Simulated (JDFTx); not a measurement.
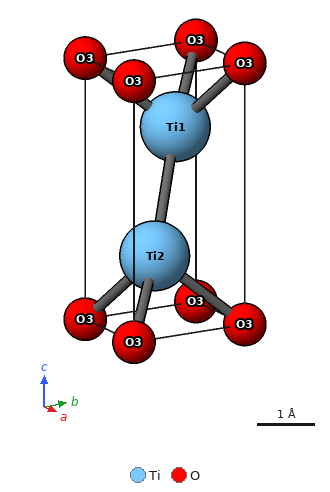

Fig. 1: The input geometry (ball-and-stick view of the cell of the calculation, seen slightly off an axis; atoms are numbered from 1 in the order of the input). An atom can appear more than once, as a periodic image.

# Ti$_{2}$O: geometry relaxation (part 1 of 3)

Ti$_{2}$O (P-3m1, 3 atoms in the cell), computed with Kohn-Sham DFT of a periodic cell, TPSS, SG15-PBE-1.2 (JDFTx 1.7.0 (patched build)).

The structure derives from an entry of the Crystallography Open Database. The run did not end well.

What the program printed
```
*************** JDFTx 1.7.0 (patched build) ***************

Input parsed successfully to the following command list (including defaults):
[... the input with its defaults ...]

---------- Setting up symmetries ----------

Found 24 point-group symmetries of the bravais lattice
Found 12 space-group symmetries with basis
Applied RMS atom displacement 2.60068e-10 bohrs to make symmetries exact.

---------- Initializing the Grid ----------
R =
[      5.51687     -2.75843            0  ]
[            0      4.77775            0  ]
[            0            0      8.90628  ]
unit cell volume = 234.753
G =
[     1.1389   0.657547         -0  ]
[          0    1.31509          0  ]
[          0         -0   0.705478  ]
Minimum fftbox size, Smin = [  52  52  84  ]
Chosen fftbox size, S = [  54  54  84  ]

---------- Initializing tighter grid for wavefunction operations ----------
R =
[      5.51687     -2.75843            0  ]
[            0      4.77775            0  ]
[            0            0      8.90628  ]
unit cell volume = 234.753
G =
[     1.1389   0.657547         -0  ]
[          0    1.31509          0  ]
[          0         -0   0.705478  ]
Minimum fftbox size, Smin = [  36  36  60  ]
Chosen fftbox size, S = [  36  36  60  ]

---------- Exchange Correlation functional ----------
Initalized TPSS mGGA exchange.
Initalized TPSS mGGA correlation.

---------- Setting up pseudopotentials ----------
Width of ionic core gaussian charges (only for fluid interactions / plotting) set to 0

Reading pseudopotential file 'pseudo/Ti.upf':
  'Ti' pseudopotential, 'PBE' functional
  Generated using ONCVPSP code by D. R. Hamann
  12 valence electrons, 0 orbitals, 6 projectors, 602 radial grid points, with lMax = 2
  Core radius for overlap checks: 2.07 bohrs.

Reading pseudopotential file 'pseudo/O.upf':
  'O' pseudopotential, 'PBE' functional
  Generated using ONCVPSP code by D. R. Hamann
  6 valence electrons, 0 orbitals, 4 projectors, 602 radial grid points, with lMax = 1
  Core radius for overlap checks: 1.29 bohrs.

Initialized 2 species with 3 total atoms.

Folded 1 k-points by 2x2x2 to 8 k-points.

---------- Setting up k-points, bands, fillings ----------
Reduced to 4 k-points under symmetry.
Computing the number of bands and number of electrons
Calculating initial fillings.
nElectrons:  30.000000   nBands: 22   nStates: 4

----- Setting up reduced wavefunction bases (one per k-point) -----
average nbasis = 3982.875 , ideal nbasis = 3964.249

---------- Setting up ewald sum ----------
Optimum gaussian width for ewald sums = 2.049245 bohr.
Real space sum over 1521 unit cells with max indices [  6  6  4  ]
Reciprocal space sum over 2873 terms with max indices [  6  6  8  ]

---------- Allocating electronic variables ----------
Initializing wave functions:  (No orbitals for LCAO)  bandwidth-limited random numbers

--------- Lattice Minimization ---------

Setting the auxilliary hamiltonian equal to the subspace hamiltonian.

-------- Electronic minimization -----------
Will mix electronic and kinetic density at each iteration.
	FillingsUpdate:  mu: +1.313706521  nElectrons: 30.000000
	FillingsUpdate:  mu: -0.266115327  nElectrons: 30.000000
SCF: Cycle:  0   F: -125.651838399588797   dF: -3.630e+01   |Residual|: 1.091e+01   |deigs|: 1.833e+00
	FillingsUpdate:  mu: -0.121845302  nElectrons: 30.000000
SCF: Cycle:  1   F: -126.184781014933392   dF: -5.329e-01   |Residual|: 1.129e+01   |deigs|: 5.455e-01
	FillingsUpdate:  mu: -0.147439327  nElectrons: 30.000000
SCF: Cycle:  2   F: -125.370464036337751   dF: +8.143e-01   |Residual|: 1.273e+01   |deigs|: 1.098e-01
	FillingsUpdate:  mu: +0.858852429  nElectrons: 30.000000
SCF: Cycle:  3   F: -131.035219135334131   dF: -5.665e+00   |Residual|: 3.106e+00   |deigs|: 1.133e+00
	FillingsUpdate:  mu: +0.675565828  nElectrons: 30.000000
SCF: Cycle:  4   F: -130.933839840540315   dF: +1.014e-01   |Residual|: 3.917e+00   |deigs|: 2.532e-01
	FillingsUpdate:  mu: +0.501623422  nElectrons: 30.000000
SCF: Cycle:  5   F: -130.782917350221936   dF: +1.509e-01   |Residual|: 5.512e+00   |deigs|: 1.652e-01
	FillingsUpdate:  mu: +0.520850617  nElectrons: 30.000000
SCF: Cycle:  6   F: -131.050166787573204   dF: -2.672e-01   |Residual|: 5.749e+00   |deigs|: 2.802e-02
	FillingsUpdate:  mu: +0.504907182  nElectrons: 30.000000
SCF: Cycle:  7   F: -130.970751165303824   dF: +7.942e-02   |Residual|: 6.218e+00   |deigs|: 2.550e-02
	FillingsUpdate:  mu: +0.515581257  nElectrons: 30.000000
SCF: Cycle:  8   F: -130.980984988522664   dF: -1.023e-02   |Residual|: 7.050e+00   |deigs|: 1.648e-02
	FillingsUpdate:  mu: +0.514986658  nElectrons: 30.000000
SCF: Cycle:  9   F: -130.994315571005075   dF: -1.333e-02   |Residual|: 6.964e+00   |deigs|: 2.446e-03
	FillingsUpdate:  mu: +0.515625713  nElectrons: 30.000000
SCF: Cycle: 10   F: -131.004657626124441   dF: -1.034e-02   |Residual|: 7.076e+00   |deigs|: 1.568e-03
	FillingsUpdate:  mu: +0.521081399  nElectrons: 30.000000
SCF: Cycle: 11   F: -131.055382307968046   dF: -5.072e-02   |Residual|: 6.980e+00   |deigs|: 7.112e-03
	FillingsUpdate:  mu: +0.754368437  nElectrons: 30.000000
SCF: Cycle: 12   F: -131.192696704837942   dF: -1.373e-01   |Residual|: 1.866e+00   |deigs|: 3.199e-01
	FillingsUpdate:  mu: +0.725464944  nElectrons: 30.000000
SCF: Cycle: 13   F: -131.288016211142377   dF: -9.532e-02   |Residual|: 2.195e+00   |deigs|: 4.094e-02
	FillingsUpdate:  mu: +0.616009697  nElectrons: 30.000000
SCF: Cycle: 14   F: -131.373118269424737   dF: -8.510e-02   |Residual|: 1.434e+00   |deigs|: 1.290e-01
	FillingsUpdate:  mu: +0.606519346  nElectrons: 30.000000
SCF: Cycle: 15   F: -131.344162796698839   dF: +2.896e-02   |Residual|: 1.666e+00   |deigs|: 2.806e-02
	FillingsUpdate:  mu: +0.626761813  nElectrons: 30.000000
SCF: Cycle: 16   F: -131.278468935666268   dF: +6.569e-02   |Residual|: 2.312e+00   |deigs|: 2.495e-02
	FillingsUpdate:  mu: +0.635030649  nElectrons: 30.000000
SCF: Cycle: 17   F: -130.877654329192325   dF: +4.008e-01   |Residual|: 4.276e+00   |deigs|: 4.949e-02
	FillingsUpdate:  mu: +0.633313369  nElectrons: 30.000000
SCF: Cycle: 18   F: -131.169625350364726   dF: -2.920e-01   |Residual|: 2.943e+00   |deigs|: 3.697e-02
	FillingsUpdate:  mu: +0.633430908  nElectrons: 30.000000
SCF: Cycle: 19   F: -131.365046891084404   dF: -1.954e-01   |Residual|: 1.796e+00   |deigs|: 6.802e-02
	FillingsUpdate:  mu: +0.589557207  nElectrons: 30.000000
SCF: Cycle: 20   F: -131.386064652680631   dF: -2.102e-02   |Residual|: 1.331e+00   |deigs|: 7.648e-02
	FillingsUpdate:  mu: +0.575913133  nElectrons: 30.000000
SCF: Cycle: 21   F: -131.410556252055329   dF: -2.449e-02   |Residual|: 1.081e+00   |deigs|: 2.431e-02
	FillingsUpdate:  mu: +0.625071127  nElectrons: 30.000000
SCF: Cycle: 22   F: -131.208482392885088   dF: +2.021e-01   |Residual|: 1.923e+00   |deigs|: 9.201e-02
	FillingsUpdate:  mu: +0.591708241  nElectrons: 30.000000
SCF: Cycle: 23   F: -131.434197893563606   dF: -2.257e-01   |Residual|: 5.469e-01   |deigs|: 6.059e-02
	FillingsUpdate:  mu: +0.581335363  nElectrons: 30.000000
SCF: Cycle: 24   F: -131.445193104265314   dF: -1.100e-02   |Residual|: 1.743e-01   |deigs|: 1.976e-02
	FillingsUpdate:  mu: +0.585791789  nElectrons: 30.000000
SCF: Cycle: 25   F: -131.446934848536841   dF: -1.742e-03   |Residual|: 1.403e-01   |deigs|: 7.475e-03
	FillingsUpdate:  mu: +0.585184273  nElectrons: 30.000000
SCF: Cycle: 26   F: -131.446483379554934   dF: +4.515e-04   |Residual|: 9.545e-02   |deigs|: 4.312e-03
	FillingsUpdate:  mu: +0.586908658  nElectrons: 30.000000
SCF: Cycle: 27   F: -131.447055655270560   dF: -5.723e-04   |Residual|: 7.438e-02   |deigs|: 4.664e-03
	FillingsUpdate:  mu: +0.585981854  nElectrons: 30.000000
SCF: Cycle: 28   F: -131.447330678158920   dF: -2.750e-04   |Residual|: 2.083e-02   |deigs|: 1.799e-03
	FillingsUpdate:  mu: +0.585654504  nElectrons: 30.000000
SCF: Cycle: 29   F: -131.447345729693780   dF: -1.505e-05   |Residual|: 4.725e-03   |deigs|: 6.872e-04
	FillingsUpdate:  mu: +0.585612041  nElectrons: 30.000000
SCF: Cycle: 30   F: -131.447347411295368   dF: -1.682e-06   |Residual|: 4.613e-03   |deigs|: 5.728e-05
	FillingsUpdate:  mu: +0.585718012  nElectrons: 30.000000
SCF: Cycle: 31   F: -131.447348503799731   dF: -1.093e-06   |Residual|: 1.211e-03   |deigs|: 2.242e-04
	FillingsUpdate:  mu: +0.585706493  nElectrons: 30.000000
SCF: Cycle: 32   F: -131.447348678765167   dF: -1.750e-07   |Residual|: 8.291e-04   |deigs|: 3.020e-05
	FillingsUpdate:  mu: +0.585672041  nElectrons: 30.000000
SCF: Cycle: 33   F: -131.447348817311990   dF: -1.385e-07   |Residual|: 9.529e-04   |deigs|: 6.658e-05
	FillingsUpdate:  mu: +0.585693289  nElectrons: 30.000000
SCF: Cycle: 34   F: -131.447348880565841   dF: -6.325e-08   |Residual|: 2.237e-04   |deigs|: 4.552e-05
	FillingsUpdate:  mu: +0.585699365  nElectrons: 30.000000
SCF: Cycle: 35   F: -131.447348895982827   dF: -1.542e-08   |Residual|: 8.172e-05   |deigs|: 9.563e-06
	FillingsUpdate:  mu: +0.585701611  nElectrons: 30.000000
SCF: Cycle: 36   F: -131.447348902011100   dF: -6.028e-09   |Residual|: 3.972e-05   |deigs|: 3.941e-06
	FillingsUpdate:  mu: +0.585702164  nElectrons: 30.000000
SCF: Cycle: 37   F: -131.447348904874531   dF: -2.863e-09   |Residual|: 1.853e-05   |deigs|: 1.835e-06
	FillingsUpdate:  mu: +0.585701954  nElectrons: 30.000000
SCF: Cycle: 38   F: -131.447348906774124   dF: -1.900e-09   |Residual|: 8.982e-06   |deigs|: 1.593e-06
	FillingsUpdate:  mu: +0.585702115  nElectrons: 30.000000
SCF: Cycle: 39   F: -131.447348907415176   dF: -6.411e-10   |Residual|: 4.870e-06   |deigs|: 1.216e-06
	FillingsUpdate:  mu: +0.585702126  nElectrons: 30.000000
SCF: Cycle: 40   F: -131.447348907743987   dF: -3.288e-10   |Residual|: 3.314e-06   |deigs|: 1.262e-06
SCF: Converged (|Delta E|<1.000000e-09 for 2 iters).

Setting wave functions to eigenvectors of Hamiltonian
# Lattice vectors:
R =
[      5.51687     -2.75843            0  ]
[            0      4.77775            0  ]
[            0            0      8.90628  ]
unit cell volume = 234.753

# Strain tensor in Cartesian coordinates:
[            0            0            0  ]
[            0            0            0  ]
[            0            0            0  ]

# Stress tensor in Cartesian coordinates [Eh/a0^3]:
[  8.40647e-05            0            0  ]
[            0  8.40647e-05            0  ]
[            0            0  -0.00130599  ]

# Ionic positions in lattice coordinates:
ion Ti   0.333333333333333   0.666666666666667   0.721260000000000 1
ion Ti   0.666666666666667   0.333333333333333   0.278740000000000 1
ion O  -0.000000000000000   0.000000000000000   0.000000000000000 1

# Forces in Cartesian coordinates:
force Ti   0.000000000000000   0.000000000000000   0.037832831993154 1
force Ti  -0.000000000000000  -0.000000000000000  -0.037832831993155 1
force O   0.000000000000000   0.000000000000000  -0.000000000000000 1

# Energy components:
   Eewald =     -104.6751243256823898
       EH =       23.6058731002491449
     Eloc =      -75.8771048805825075
      Enl =      -11.7040707883979458
      Exc =      -17.9214200110439528
       KE =       55.1256323389325047
-------------------------------------
     Etot =     -131.4462145665251569
       TS =        0.0011343412188246
-------------------------------------
        F =     -131.4473489077439865

LatticeMinimize: Iter:   0  F: -131.447348907743987  |grad|_K:  7.316e-02

-------- Electronic minimization -----------
Will mix electronic and kinetic density at each iteration.
	FillingsUpdate:  mu: +0.585702126  nElectrons: 30.000000
	FillingsUpdate:  mu: +0.595987466  nElectrons: 30.000000
SCF: Cycle:  0   F: -131.233906408620186   dF: +1.123e-01   |Residual|: 9.357e-01   |deigs|: 9.806e-03
	FillingsUpdate:  mu: +0.588196042  nElectrons: 30.000000
SCF: Cycle:  1   F: -131.436101424786557   dF: -2.022e-01   |Residual|: 2.986e-01   |deigs|: 2.614e-02
	FillingsUpdate:  mu: +0.584839608  nElectrons: 30.000000
SCF: Cycle:  2   F: -131.449997805346214   dF: -1.390e-02   |Residual|: 7.557e-02   |deigs|: 4.003e-03
	FillingsUpdate:  mu: +0.583295947  nElectrons: 30.000000
SCF: Cycle:  3   F: -131.451766805577932   dF: -1.769e-03   |Residual|: 5.435e-02   |deigs|: 3.319e-03
	FillingsUpdate:  mu: +0.581336625  nElectrons: 30.000000
SCF: Cycle:  4   F: -131.452032458296372   dF: -2.657e-04   |Residual|: 1.815e-02   |deigs|: 2.034e-03
	FillingsUpdate:  mu: +0.581532032  nElectrons: 30.000000
SCF: Cycle:  5   F: -131.452057893802646   dF: -2.544e-05   |Residual|: 1.291e-02   |deigs|: 3.311e-04
	FillingsUpdate:  mu: +0.581595607  nElectrons: 30.000000
SCF: Cycle:  6   F: -131.452073495423235   dF: -1.560e-05   |Residual|: 3.994e-03   |deigs|: 1.832e-04
	FillingsUpdate:  mu: +0.581525862  nElectrons: 30.000000
SCF: Cycle:  7   F: -131.452078369971247   dF: -4.875e-06   |Residual|: 4.249e-03   |deigs|: 1.999e-04
	FillingsUpdate:  mu: +0.581516691  nElectrons: 30.000000
SCF: Cycle:  8   F: -131.452079271362919   dF: -9.014e-07   |Residual|: 1.097e-03   |deigs|: 8.896e-05
	FillingsUpdate:  mu: +0.581554383  nElectrons: 30.000000
SCF: Cycle:  9   F: -131.452079753219436   dF: -4.819e-07   |Residual|: 6.365e-04   |deigs|: 5.745e-05
	FillingsUpdate:  mu: +0.581551860  nElectrons: 30.000000
SCF: Cycle: 10   F: -131.452079918380377   dF: -1.652e-07   |Residual|: 2.582e-04   |deigs|: 1.179e-05
	FillingsUpdate:  mu: +0.581547231  nElectrons: 30.000000
SCF: Cycle: 11   F: -131.452079979002690   dF: -6.062e-08   |Residual|: 2.037e-04   |deigs|: 8.631e-06
	FillingsUpdate:  mu: +0.581540390  nElectrons: 30.000000
SCF: Cycle: 12   F: -131.452080012947476   dF: -3.394e-08   |Residual|: 1.518e-04   |deigs|: 1.677e-05
	FillingsUpdate:  mu: +0.581542929  nElectrons: 30.000000
SCF: Cycle: 13   F: -131.452080022190586   dF: -9.243e-09   |Residual|: 8.054e-05   |deigs|: 3.492e-06
	FillingsUpdate:  mu: +0.581539626  nElectrons: 30.000000
SCF: Cycle: 14   F: -131.452080027049249   dF: -4.859e-09   |Residual|: 5.325e-05   |deigs|: 7.085e-06
	FillingsUpdate:  mu: +0.581540516  nElectrons: 30.000000
SCF: Cycle: 15   F: -131.452080029059857   dF: -2.011e-09   |Residual|: 2.243e-05   |deigs|: 2.275e-06
	FillingsUpdate:  mu: +0.581540405  nElectrons: 30.000000
SCF: Cycle: 16   F: -131.452080029897957   dF: -8.381e-10   |Residual|: 2.777e-05   |deigs|: 1.253e-06
	FillingsUpdate:  mu: +0.581540395  nElectrons: 30.000000
SCF: Cycle: 17   F: -131.452080030254734   dF: -3.568e-10   |Residual|: 8.241e-06   |deigs|: 4.943e-07
SCF: Converged (|Delta E|<1.000000e-09 for 2 iters).

Setting wave functions to eigenvectors of Hamiltonian
# Lattice vectors:
R =
[      5.51401       -2.757            0  ]
[            0      4.77527            0  ]
[            0            0      8.97803  ]
unit cell volume = 236.399

# Strain tensor in Cartesian coordinates:
[ -0.000518582            0            0  ]
[            0 -0.000518582            0  ]
[            0            0   0.00805644  ]

# Stress tensor in Cartesian coordinates [Eh/a0^3]:
[  6.70924e-05            0            0  ]
[            0  6.70924e-05            0  ]
[            0            0  -0.00107236  ]

# Ionic positions in lattice coordinates:
ion Ti   0.333333333333333   0.666666666666667   0.725507882986356 1
ion Ti   0.666666666666667   0.333333333333333   0.274492117013644 1
ion O  -0.000000000000000   0.000000000000000   0.000000000000000 1

# Forces in Cartesian coordinates:
force Ti   0.000000000000000   0.000000000000000   0.026191620536939 1
force Ti  -0.000000000000000  -0.000000000000000  -0.026191620536937 1
force O  -0.000000000000000   0.000000000000000  -0.000000000000000 1

# Energy components:
   Eewald =     -104.2352791187098546
       EH =       23.8719059144811112
     Eloc =      -76.5682328265757803
      Enl =      -11.6988046026989139
      Exc =      -17.9124836350722560
       KE =       55.0915834468505352
-------------------------------------
     Etot =     -131.4513108217251443
       TS =        0.0007692085295993
-------------------------------------
        F =     -131.4520800302547343

LatticeMinimize: Iter:   1  F: -131.452080030254734  |grad|_K:  5.544e-02  alpha:  1.000e+00  linmin: -2.903e-01

-------- Electronic minimization -----------
Will mix electronic and kinetic density at each iteration.
	FillingsUpdate:  mu: +0.581540395  nElectrons: 30.000000
	FillingsUpdate:  mu: +0.585425771  nElectrons: 30.000000
SCF: Cycle:  0   F: -130.327527339665380   dF: +7.569e-01   |Residual|: 1.717e+00   |deigs|: 3.444e-02
	FillingsUpdate:  mu: +0.577596077  nElectrons: 30.000000
SCF: Cycle:  1   F: -131.419652766922610   dF: -1.092e+00   |Residual|: 5.810e-01   |deigs|: 5.988e-02
	FillingsUpdate:  mu: +0.574395677  nElectrons: 30.000000
[... 16 further cycles ...]
SCF: Cycle: 18   F: -131.458363767171960   dF: -6.239e-10   |Residual|: 6.863e-06   |deigs|: 1.099e-05
	FillingsUpdate:  mu: +0.569992306  nElectrons: 30.000000
SCF: Cycle: 19   F: -131.458363767415648   dF: -2.437e-10   |Residual|: 6.140e-06   |deigs|: 1.060e-05
SCF: Converged (|Delta E|<1.000000e-09 for 2 iters).

Setting wave functions to eigenvectors of Hamiltonian
# Lattice vectors:
R =
[      5.50577     -2.75289            0  ]
[            0      4.76814            0  ]
[            0            0      9.20255  ]
unit cell volume = 241.588

# Strain tensor in Cartesian coordinates:
[  -0.00201119            0            0  ]
[            0  -0.00201119            0  ]
[            0            0    0.0332656  ]

# Stress tensor in Cartesian coordinates [Eh/a0^3]:
[  5.84964e-05            0            0  ]
[            0  5.84964e-05            0  ]
[            0            0 -0.000554196  ]

# Ionic positions in lattice coordinates:
ion Ti   0.333333333333333   0.666666666666667   0.733098093616713 1
ion Ti   0.666666666666667   0.333333333333333   0.266901906383287 1
ion O  -0.000000000000000   0.000000000000000  -0.000000000000000 1

# Forces in Cartesian coordinates:
force Ti   0.000000000000000   0.000000000000000  -0.004250184709729 1
force Ti  -0.000000000000000   0.000000000000000   0.004250184709729 1
force O   0.000000000000000   0.000000000000000  -0.000000000000000 1

# Energy components:
   Eewald =     -102.9896403630499151
       EH =       24.6174323775792736
     Eloc =      -78.5209794158861030
      Enl =      -11.6976185824371086
      Exc =      -17.8901880756663196
       KE =       55.0231167518692388
-------------------------------------
     Etot =     -131.4578773075909339
       TS =        0.0004864598247175
-------------------------------------
        F =     -131.4583637674156478

LatticeMinimize: Iter:   2  F: -131.458363767415648  |grad|_K:  2.275e-02  alpha:  1.000e+00  linmin: -2.083e-01

-------- Electronic minimization -----------
Will mix electronic and kinetic density at each iteration.
	FillingsUpdate:  mu: +0.569992306  nElectrons: 30.000000
	FillingsUpdate:  mu: +0.558468459  nElectrons: 30.000000
SCF: Cycle:  0   F: -131.453648597324246   dF: -5.591e-03   |Residual|: 2.352e-01   |deigs|: 7.362e-04
	FillingsUpdate:  mu: +0.560768089  nElectrons: 30.000000
SCF: Cycle:  1   F: -131.458966006759596   dF: -5.317e-03   |Residual|: 1.013e-01   |deigs|: 6.352e-03
	FillingsUpdate:  mu: +0.562300918  nElectrons: 30.000000
[... 11 further cycles ...]
SCF: Cycle: 13   F: -131.459740483867250   dF: -4.033e-10   |Residual|: 1.309e-05   |deigs|: 7.911e-06
	FillingsUpdate:  mu: +0.562559873  nElectrons: 30.000000
SCF: Cycle: 14   F: -131.459740484057761   dF: -1.905e-10   |Residual|: 6.878e-06   |deigs|: 5.240e-06
SCF: Converged (|Delta E|<1.000000e-09 for 2 iters).
```

The TPSS cell relaxation behind this (3 atoms in its input) was stopped at its time limit on one thread of Intel Xeon Platinum 8259CL (Skylake/Cascade Lake). Launch command: `jdftx -c 1 -i Ti2O.in -o Ti2O.out`.
